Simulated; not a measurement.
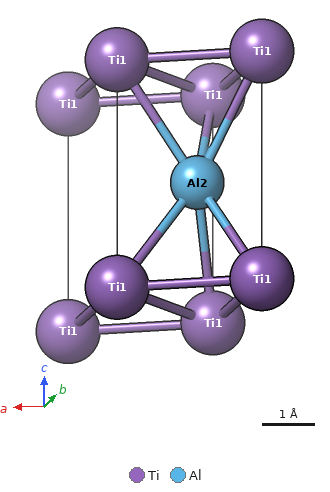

Fig. 1: The structure (ball-and-stick view of the cell of the calculation, seen at an oblique angle; atoms are numbered from 1 in the order of the input). Near neighbours in the crystal (not all of them lie inside the picture): Ti has 6 Al at 2.87 Å and 6 Ti at 2.87 Å; Al has 6 Al at 2.87 Å and 6 Ti at 2.87 Å.

## Run report: TiAl, single-point calculation

- system: TiAl (P-6m2, 2 atoms in the cell)
- method: DFT PBEsol, scalar-relativistic, plane waves, PAW, no spin polarisation

The structure derives from a Materials Project entry. Figures and captions count atoms from 1; the log counts them from 0 in places.

### The program's output
```
Engine: dft, aarch64-unknown-linux-gnu
Pseudopotentials: kind: paw
Pseudopotential: Ti, paw, valence charge 12, recommended cutoff 420 eV (normal), Ti.paw
Pseudopotential: Al, paw, valence charge 3, recommended cutoff 420 eV (normal), Al.paw
Functional definition: PBEsol
  exchange = pbesol_x
  correlation = pbesol_c
Crystal: 2 atoms, lattice volume = 33.307 Å³
Basis set: ecut = 420 eV, 663 PW (Γ), exchange–correlation on 40×40×64 points (8 copies of the dense FFT grid, shifted against one another)
Bands: 12, of which v1, the nominal top of the filled ones, is band 8 counted from 1 (7 counted from 0)
Symmetry: 12 space group operations
Space group: P-6m2 (ITA 187), of the structure as read, at distance tolerance 3.2e-5 Å
k-points: 21 of 144 (time reversal used)
Non-local potential: Ti, projectors of the file, l = 0: 3, l = 1: 2, l = 2: 3, l = 3: 1
Non-local potential: Al, projectors of the file, l = 0: 2, l = 1: 2, l = 2: 1
PAW form: soft (Blöchl's): semilocal exchange-correlation on the pseudo side does not see the compensation charge
PAW frozen core: Ti, regenerated for the run's functional, and the local potential with it (the file was generated under x = pbe(κ = 0.804, μ = 0.2195149727645171), c = pbe(β = 0.06672455060314922))
PAW frozen core: Al, regenerated for the run's functional, and the local potential with it (the file was generated under x = pbe(κ = 0.804, μ = 0.2195149727645171), c = pbe(β = 0.06672455060314922))
PAW one-centre angular grid: Ti, 590 points (default); XC on 64 Gauss nodes
PAW one-centre angular grid: Al, 110 points (default); XC on 64 Gauss nodes
Initial density: superposition of atomic densities (neutral atoms: chi_scale 0, normalization atom), corrected by the library's trained network
Initial wavefunctions: pseudopotential atomic-orbital guess
Functional: x = pbesol(κ = 0.804, μ = 0.12345679012345678), c = pbesol(β = 0.046)
SCF iter   1: F=—  HF=-2998.964528 eV  |F-HF|=—  |Δ(HF+E_count)|=         —  Δρ=9.87e-3  dr2=5.05e-2  ethr=1.77e-3  ⟨swp⟩=5.1  Hψ=1318  notcnv=0
preconditioner: auto → none  [metal: Δε(μ)=0.031 eV  Ē_g=5.161 eV  σ=0.100 eV  W_gap=0.17  n_scr=2 (ndim 8)  ℏωp=17.0 eV  f_vac=0.000  D(μ)=4.00/eV (n_scr^D=54)  sad-step TF]
SCF iter   2: F=—  HF=-2998.959953 eV  |F-HF|=—  |Δ(HF+E_count)|=   4.57e-3  Δρ=6.49e-3  dr2=2.58e-2  ethr=3.37e-4  ⟨swp⟩=1.2  Hψ=429  notcnv=0
SCF iter   3: F=—  HF=-2998.956206 eV  |F-HF|=—  |Δ(HF+E_count)|=   3.75e-3  Δρ=1.59e-3  dr2=1.56e-3  ethr=1.72e-4  ⟨swp⟩=2.0  Hψ=336  notcnv=0
SCF iter   4: F=—  HF=-2998.955839 eV  |F-HF|=—  |Δ(HF+E_count)|=   3.67e-4  Δρ=4.23e-4  dr2=3.66e-5  ethr=1.04e-5  ⟨swp⟩=2.4  Hψ=343  notcnv=0
SCF iter   5: F=—  HF=-2998.955812 eV  |F-HF|=—  |Δ(HF+E_count)|=   2.71e-5  Δρ=6.02e-5  dr2=1.10e-6  ethr=2.44e-7  ⟨swp⟩=2.0  Hψ=384  notcnv=0
SCF iter   6: F=-2998.955812 eV  HF=-2998.955812 eV  |F-HF|=8.19e-12  |Δ(HF+E_count)|=   1.49e-8  Δρ=1.29e-5  dr2=2.80e-8  ethr=6.67e-10  ⟨swp⟩=5.8  Hψ=1108  notcnv=0
SCF 1 converged in 6 iterations: F = -2998.955812 eV  dr2 = 2.80e-8
  greatest PAW one-centre occupation: 0.999 electrons in one spin orbital (limit 2), on the Ti atom at site 0 (counted from 0), in its partial waves of l = 0
SCF converged after 6 iterations
Free energy (F): -2998.955812 eV
Harris-Foulkes:  -2998.955812 eV  (|F-HF|=8.19e-12)
Internal energy: -2998.934632 eV  (E = F + TS)
E sigma→0 (E₀):  -2998.945222 eV
Entropy (-TS):   -0.021180 eV (-10.590 meV/atom)
Fermi energy:    10.314883 eV
--- Per-component energies (eV) ---
  E_band       = -170.024560
  E_kinetic    = 295.150432
  E_local      = -1157.134809  (includes V_loc(G=0)·N_el)
  E_nonlocal   = 19.889357
  E_hartree    = 498.495010
  E_xc         = -136.200227
  E_vxc        = -150.780277  (∫ρ·V_xc dr)
  E_paw        = -1477.309529  (= ΣΔE_a)
  E_vpaw       = -174.141890  (= ΣTr[D̂ρ^β])
  E_aug_tail   = 0.000105  (compensation charges beyond the density's cutoff)
  E_ewald      = -1041.983494
  E_core_change = 0.158523  (= ΣΔE_core)
  E_smearing   = -0.021180  (= −TS)
  E_closure    = 0.000000  (closes the sum)
  Σ components = -2998.955812   (vs F -2998.955812, Δ=0.00e0)
--- Forces (eV/Å), atoms counted from 1 ---
  atom   1  Ti    -0.00000000     0.00000000     0.00000000
  atom   2  Al     0.00000000    -0.00000000    -0.00000000
  max |Σ_I F_I| component: 4.39e-17 eV/Å
--- Stress (GPa, compression-positive) ---
       -2.648680      -0.000000       0.000000
       -0.000000      -2.648680       0.000000
        0.000000       0.000000      -3.430736
  P = ⅓ Tr σ = -2.9094 GPa (-29.094 kbar)
--- Band table (eV; the first three rows and the last of 21) ---
  k-point 0: bands = ["-45.9133", "-22.3349", "-21.9284", "-21.9284", "1.4526", "8.0471", "8.5429", "11.6200", "11.6200", "13.1223", "13.1223", "14.2630"]
  k-point 1: bands = ["-45.9133", "-22.3372", "-21.9284", "-21.9284", "1.8186", "6.2719", "9.5980", "11.6262", "11.6262", "13.0846", "13.0846", "15.4567"]
  k-point 2: bands = ["-45.9132", "-22.3395", "-21.9284", "-21.9284", "2.3514", "5.0892", "9.9240", "11.6325", "11.6325", "13.0477", "13.0477", "17.1174"]
  k-point 20: bands = ["-45.8037", "-22.3372", "-22.3343", "-22.2291", "8.3769", "8.4221", "9.6969", "9.7333", "10.3398", "11.6078", "13.6280", "14.7995"]
```

The run was set up as follows.

### Input file
```yaml
crystal:
  lattice:
    - [2.8672622327, 0.0, 0.0]
    - [-1.4336311163, 2.4831219328, 0.0]
    - [0.0, 0.0, 4.678083]
  atoms:
    - { symbol: Ti, position: [0.0, 0.0, 0.0] }
    - { symbol: Al, position: [0.33333333, 0.66666667, 0.5] }
basis:
  ecutwfc: 420
kpoints:
  mp_grid: { grid: [6, 6, 4] }
hamiltonian:
  xc: pbesol
scf:
  occupations: { method: gaussian, width: 0.1 }
output:
  forces: true
  stress: true
  eigenvalues: true
```

Launched with:
```bash
dft run input.yaml --threads 2 --pin off --max-ram 5120MiB --backend cpu --events-out ev --progress --plain --runs-dir out
```

### Results in brief

| quantity | value |
| --- | --- |
| outcome | converged |
| space group (tolerance 0.01 Å) | P-6m2 (187) |
| electrons treated | 15 |
| free energy | −2998.9558 eV |
| Fermi energy | 10.315 eV |
| gap on the k-point mesh | none (metallic) |
| pressure | −2.91 GPa |
| largest force (length of the vector) | under 0.001 eV/Å |
| hardware | 2 threads of Arm Neoverse V2, 24 GiB of memory available, shared host |
| wall time | 0.6 s (CPU time 1.1 s) |
| peak memory | 0.28 GiB |
